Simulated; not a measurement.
Consider InPd.

```
In Pd
1.0
     3.21398    0.00000    0.00000
     0.00000    3.21398    0.00000
     0.00000    0.00000    3.21398
In Pd
1 1
Direct
  0.00000 0.00000 0.00000
  0.50000 0.50000 0.50000
```

Space group Pm-3m; a cell that goes back to a database of computed crystals (as listed there, or changed since), not necessarily the ambient phase; computed without spin polarisation.

These are results of DFT LDA, scalar-relativistic, plane waves, PAW, not measurements.

**What can the converged valence pseudo-density and electron localisation function tell about the bonding?**

In–Pd (2.78 Å): ρ is about 0.28 e/Å³ halfway; the ELF is about 0.25 at the midpoint (no localised pair shows between them).

**Does the calculation make it a metal, or give it a gap?**

It is gapless in this calculation (a metal or semimetal).

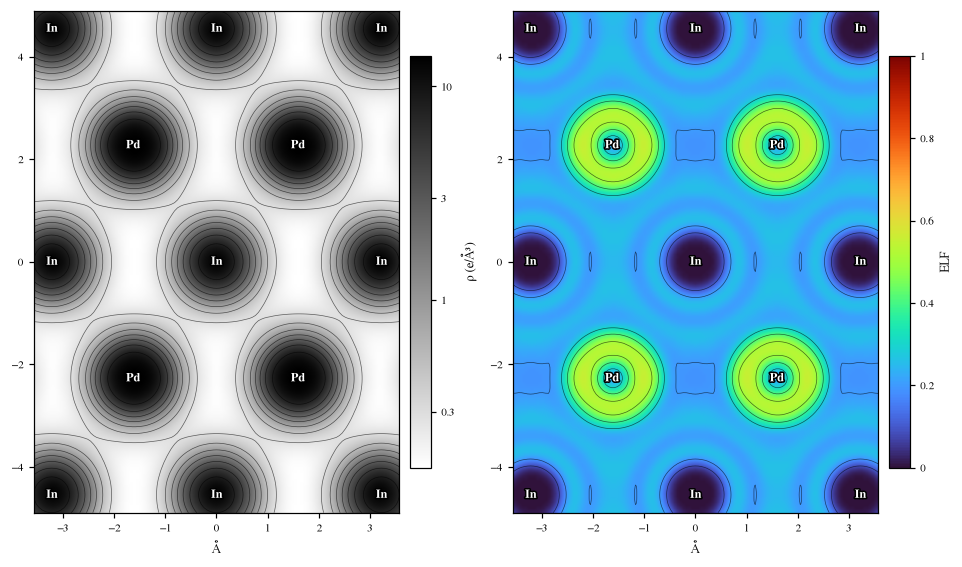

Computed valence pseudo-density and electron localisation function on the (011) plane of the conventional cell, in this order. 

In a PAW calculation such maps are meaningful between the atoms, not at the nuclei.

The LDA cell relaxation behind this (2 atoms in its input) took 7.6 s of wall time on 2 threads of Intel Xeon 6975P-C (Granite Rapids), with a peak memory of 0.43 GiB. Command: `dft run input.yaml --threads 2 --pin off --max-ram 5120MiB --backend cpu --events-out ev --progress --plain --runs-dir out`. The host was shared, so the time is rough. The program was a development build.
